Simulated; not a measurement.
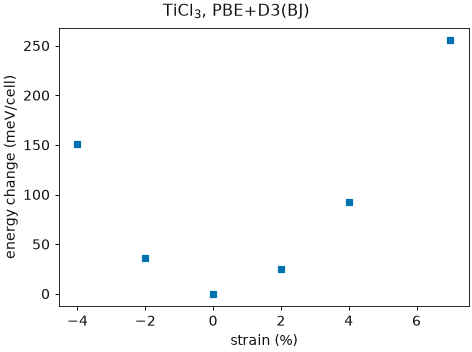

The plot gives the computed energy change against strain for TiCl₃ (a slab or sheet, periodic in two directions).

Cell as given: a = 5.970 Å, b = 5.970 Å, c = 31.612 Å, α = 90.00°, β = 90.00°, γ = 120.00°; 8 atoms.

How it was computed, with an electronic-structure code: a free-standing sheet under strain in its plane, atoms relaxed at each strain, energy counts from the given unstrained cell, the sheet is isolated along c, plane waves with PAW datasets, Γ-centred k mesh. Level: PBE with D3(BJ), collinear spin.

```tsv
setting	value
wave cutoff	420 eV
k mesh	6×6×1
occupations	Gaussian
smearing width	0.1 eV
boundary	isolated
strain kind	biaxial
```

The numbers behind the figure:

```csv
strain (%),energy change (meV/cell)
-4,151
-2,36
0,0
2,25
4,92
7,255
```

Keep in mind: structure snapped to symmetry; xc potential rough in thin density.

Cost: 6 timed runs behind this (inputs of 8 atoms) took 57 to 82 s of wall time each (median 64 s), on 4 threads of Intel Xeon 6975P-C (Granite Rapids) or Intel Xeon Platinum 8124M (Skylake/Cascade Lake). The hosts were shared with other jobs. The program was a development build.
